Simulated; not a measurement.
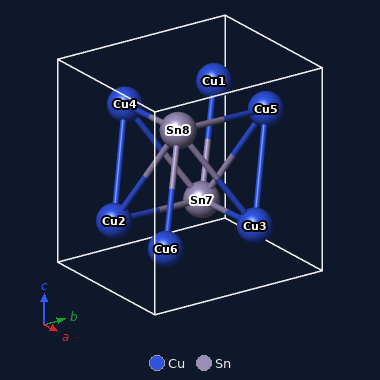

The system is Cu3Sn (P6_3/mmc, No. 194; 8 atoms in the cell); the picture shows the reference structure. 
- The energy is mapped over volume and the cell's shape.
- The first coordinate is: volume per atom; the second: c/a of the conventional cell.
- Nothing is relaxed (fractional coordinates fixed).
- The scan uses a 7 × 7 grid.
- Points are written as (first, second).
- Energies are in meV/atom, from the lowest grid point.
- Computed with DFT PBEsol, scalar-relativistic, plane waves, PAW. Settings: cutoff 520 eV, k-mesh 9×9×10 in the order of the run's cell vectors, gaussian smearing 0.15 eV, no spin polarisation.

Its coordinates:

```xyz
8
Lattice="5.4817 0.0000 0.0000 -2.7408 4.7473 0.0000 0.0000 0.0000 4.2504" Properties=species:S:1:pos:R:3 pbc="T T T"
Cu   -1.4602    4.0079    3.1878
Cu    1.2807    0.7394    1.0626
Cu    2.7408    3.2685    1.0626
Cu    0.0000    1.4788    3.1878
Cu    1.4602    4.0079    3.1878
Cu    4.2010    0.7394    1.0626
Sn    0.0000    3.1648    1.0626
Sn    2.7408    1.5824    3.1878
```

Range: volume per atom from 12.720 to 14.932 Å³; c/a of the conventional cell from 0.687 to 0.875.

Predict the map.

The lowest grid point is at (13.826 Å³, 0.775). No other kind of well shows on this grid. The highest grid point, (12.720 Å³, 0.687), lies 103 meV/atom above the lowest. Round the minimum the two coordinates are weakly coupled (coupling 0.07 in units of the two stiffnesses).

```tsv
c/a of the conventional cell ↓, volume per atom →	12.720	13.089	13.457	13.826	14.195	14.563	14.932
0.875	100	71	53	45	45	53	67
0.840	68	42	27	22	24	34	50
0.807	49	24	10	6	10	20	37
0.775	43	18	4	0	4	15	31
0.745	52	25	10	5	8	17	33
0.716	73	44	26	19	20	28	43
0.687	103	71	51	41	39	45	58
```

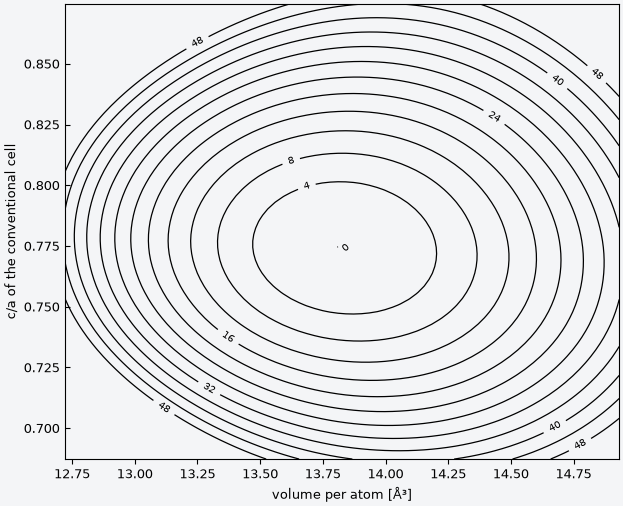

In the figure: contour lines labelled in meV/atom (none above 48). Between grid points the surface is interpolated.

The whole map (49 points run) took 28 min on 4 threads of Arm Neoverse N1, on a shared host.

PAW datasets: the set soft_1.
